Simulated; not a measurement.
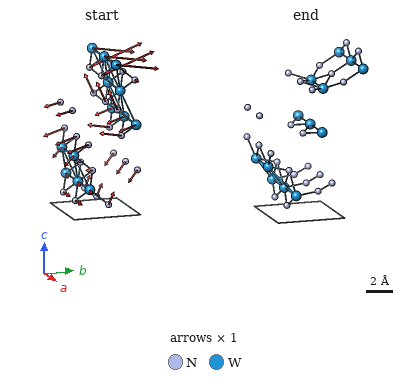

The structure of a slab of composition WN2 (cut from the R-3m phase) before (left) and after (right) a relaxation, at one scale. The red arrows give the displacements, at their true length.

A ball-and-stick model of the 2 × 1 repeat of the cell, outlined in the plane, without the vacuum (origin shifted), seen slightly off an axis.

The slab is the (0 1 2) face of WN2.

Method: DFT PBEsol, scalar-relativistic, plane waves, PAW. Set-up: plane-wave cutoff 420 eV; k-point mesh 12 × 7 × 1; occupations gaussian; smearing width 0.05 eV; no spin polarisation; dipole correction; atoms relaxed in a fixed cell; force threshold 0.02 eV/Å; at most 60 steps.

What changed between the two?

The relaxation stopped without meeting its thresholds, so the last structure isn't shown to be converged. It used up its limit of 60 steps. The largest move relative to the layer's centre is that of an N atom, 4.65 Å at 69° to the normal (+c side). Largest moves by element: N 4.65 Å, W 3.58 Å. The cell doesn't change. Near-neighbour distances that change, for instance: N–W 6.619 → 1.861 Å, N–N 3.533 → 1.275 Å, N–W 2.015 → 4.015 Å, N–W 2.015 → 3.584 Å. New bonds form, among them: N–N (3.53 → 1.27 Å), N–W (6.62 → 1.86 Å). Bonds break, among them: N–W (2.01 → 2.63 Å), N–W (2.01 → 3.56 Å), N–W (2.01 → 3.58 Å), N–W (2.01 → 4.02 Å). Among the angles between lasting bonds that change: W–N–W 95.9° → 133.1°, W–N–W 95.9° → 126.5°, W–N–W 95.9° → 124.5°. The energy falls by 10.037 eV per cell of the calculation in 59 geometry steps. The largest force component goes from 4.8 to 0.022 eV/Å. Cost: 31 min on 4 threads of Intel(R) Xeon(R) Platinum 8259CL CPU @ 2.50GHz (Skylake/Cascade Lake), with other jobs on the host, peak memory 1.9 GiB.
